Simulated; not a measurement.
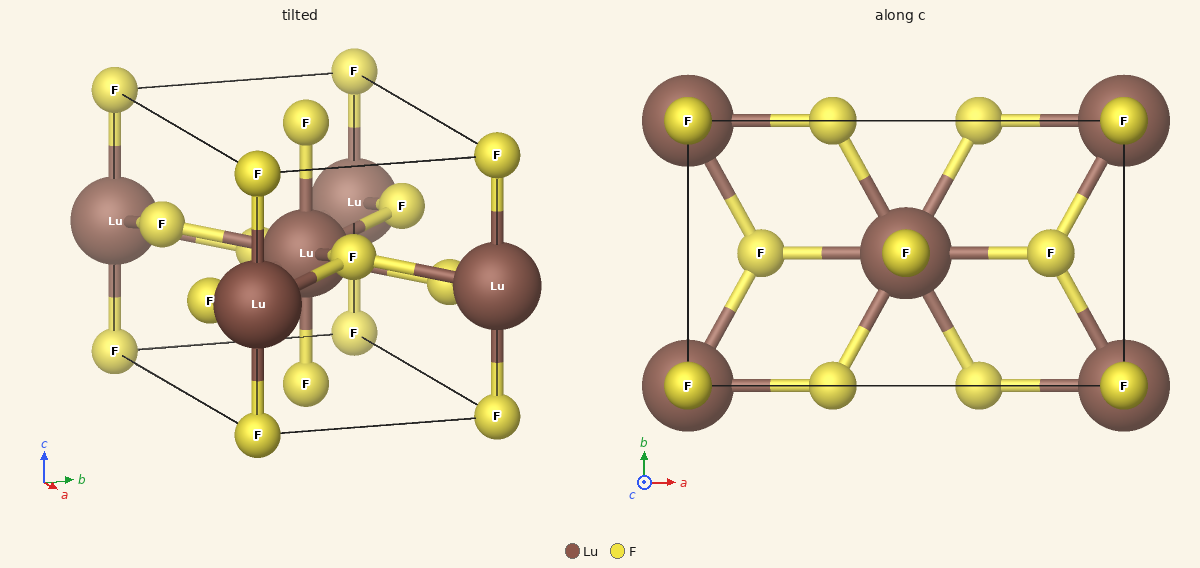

The image is a ball-and-stick drawing of a crystal, viewed slightly off an axis and along the c axis. The parallelepiped is the conventional unit cell.

LuF$_{3}$, space group C2/m (No. 12), a = 6.696 Å, b = 4.069 Å, c = 4.268 Å, α = 90.00°, β = 90.00°, γ = 90.00°. Its origin is a structure listed in the Materials Project. The cell was then strained or its atoms displaced on purpose. A calculation with the program used it as input.

This one geometry was computed with an electronic-structure code (DFT, plane waves, PAW) at three levels of theory: HSE06, r2SCAN and PBE. It was relaxed with r2SCAN and then strained.

### Which level gives the highest pressure at this volume, and what does that say about its equilibrium volume?

Highest: PBE (0.4 GPa), which points to the largest equilibrium volume. Lowest, with the smallest volume: r2SCAN (-3.6 GPa). Levels within 0.5 GPa of each other can't be told apart.

### How does the band gap change with the level of theory?

PBE: a gap of 6.61 eV, indirect; r2SCAN: a gap of 7.13 eV, indirect; HSE06: a gap of 9.07 eV, indirect.

### Collect the results in a table.

| level | cutoff (eV) | k-mesh of the run's cell | gap (eV) | pressure (GPa) |
| --- | --- | --- | --- | --- |
| HSE06 | 420 | 6×6×4 | 9.07 | -2.0 |
| r2SCAN | 500 | 12×12×6 | 7.13 | -3.6 |
| PBE | 420 | 12×12×6 | 6.61 | 0.4 |

Gaps are taken on the k-mesh, the band path or extra points of each run.

Wall times with 4 atoms in the input: PBE single point, 12 s; r2SCAN single point, 28 s; HSE06 single point, 2.2 min. They ran on 4 threads of Arm Neoverse N1. Launch command: `dft run input.yaml --threads 4 --pin off --max-ram 3686MiB --backend cpu --events-out ev --progress --plain --runs-dir out`. The times give a sense of scale, and aren't a controlled comparison. The hosts were shared with other jobs. The program was a development build.
